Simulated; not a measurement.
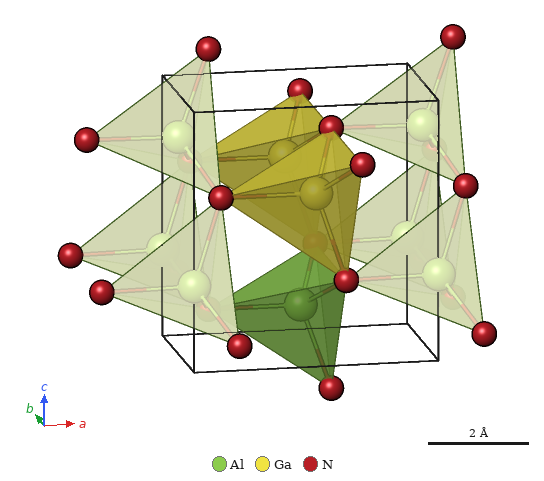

Crystal structure, polyhedral style, seen slightly off an axis. The wireframe shows the conventional unit cell. A few atoms beyond the faces are included.

Al3GaN4, space group Pm (No. 6), a = 5.04 Å, b = 3.12 Å, c = 5.41 Å, α = 90.00°, β = 90.03°, γ = 90.00°.

Electronic-structure method: DFT r2SCAN, scalar-relativistic, plane waves, PAW. Parameters: a basis cut at 500 eV, 6×8×4 k-points, Gaussian smearing of 0.02 eV, no spin polarisation.

### Classify it as metallic or gapped, with the value.

An insulator at this level, with a gap of 4.15 eV on the k-mesh (the true edges may lie between mesh points, so the gap can be somewhat smaller).

The structure comes from a structure listed in the Materials Project. This is the structure after a relaxation with the program, DFT r2SCAN, scalar-relativistic, plane waves, PAW.

Timing: a run of the r2SCAN cell relaxation behind this (8 atoms in its input) needed 77 s of wall time on 2 threads of Intel Xeon at 2.7 GHz, with a peak memory of 0.62 GiB. The host was shared with other jobs. The program was a development build.
